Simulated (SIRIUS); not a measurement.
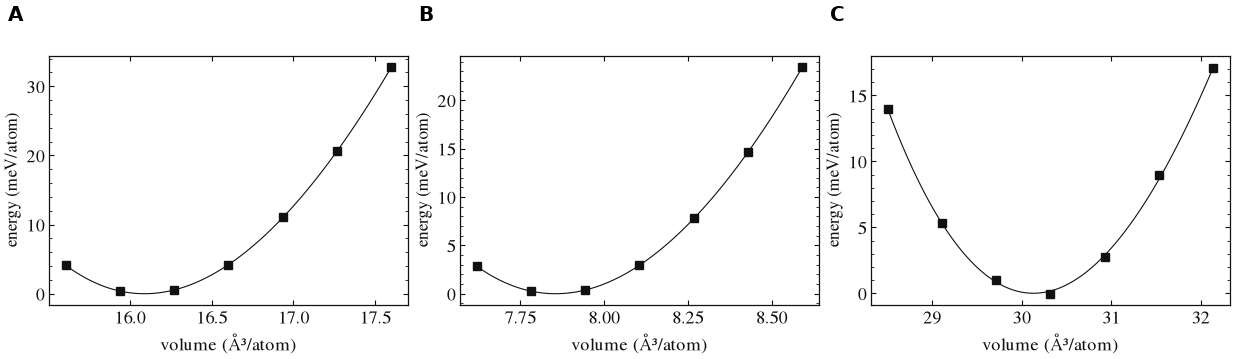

Each panel shows the energy against volume for one of these solids: Al, Fm-3m (No. 225); Be, P6_3/mmc (No. 194); Pb, Fm-3m (No. 225).

How it was computed, with SIRIUS 7.12.0: all-electron LAPW DFT, no spin polarisation; energies at scaled volumes of the given cell, shape and fractions fixed, counted from the fit's minimum, third-order Birch-Murnaghan fit. Level: AM05.

> Match the panels to the solids.

A is Al (energy from 0.40 meV/atom to 32.80 meV/atom, V0 16.09 Å³/atom, B0 86.9 GPa); B is Be (energy from 0.28 meV/atom to 23.44 meV/atom, V0 7.855 Å³/atom, B0 124 GPa); C is Pb (energy from −0.03 meV/atom to 17.06 meV/atom, V0 30.13 Å³/atom, B0 46.1 GPa).

For Be, limits of the calculation: the atomic fractions, and in a volume scan the shape, are frozen while scaling, which makes layered, chain and framework solids too stiff.

For Pb, limits of the calculation: spin-orbit coupling left out, heavy elements.

Timing: 3 timed runs behind this (AM05 equation of state) took 80 s to 5.3 min of wall time each, on one thread of Arm Neoverse V1 or Arm Neoverse V2. The hosts were shared with other jobs, which can slow a run.
